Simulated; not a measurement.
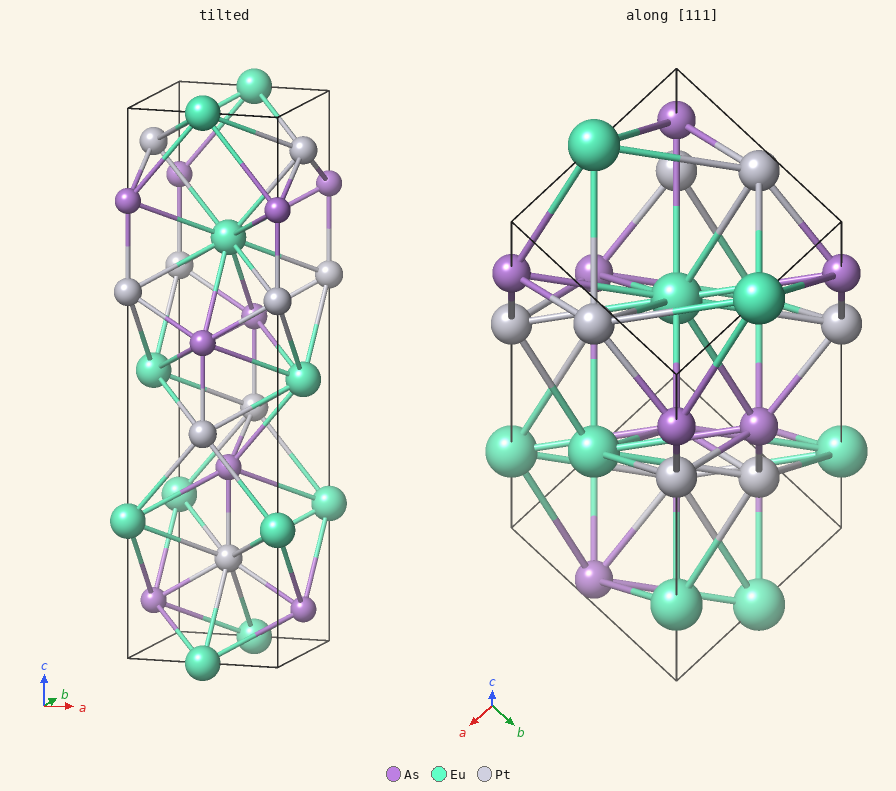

An orthographic ball-and-stick view of the structure, slightly off an axis and along [111]. The parallelepiped is the conventional unit cell.

- Its composition is EuAsPt.
- The symmetry is that of I4_1md (No. 109), on a body-centred tetragonal lattice.
- It has 12 atoms to the cell (4 Eu, 4 As, 4 Pt).
- Each As atom has six Eu and three Pt around it. Eu bonds to six As and six Pt. Pt is linked to six Eu and three As.
- The bonds build a three-dimensional framework.

The initial geometry was a structure based on an entry of the Materials Project. Earlier steps of the study, as a rule a relaxation of our own, may have changed the cell and positions, so they can lie some per cent off the listed ones. An electronic-structure calculation with the program was run on it.

At this level of theory the run's own cell isn't at rest (stretched, at -4 GPa), so its distances can differ from those at equilibrium, the more so the softer the solid.

The PBEsol single point behind this (6 atoms in its input) needed 15 s of wall time on 8 threads of Arm Neoverse V2, with a peak memory of 0.94 GiB. The host was shared, and the program was a development build.
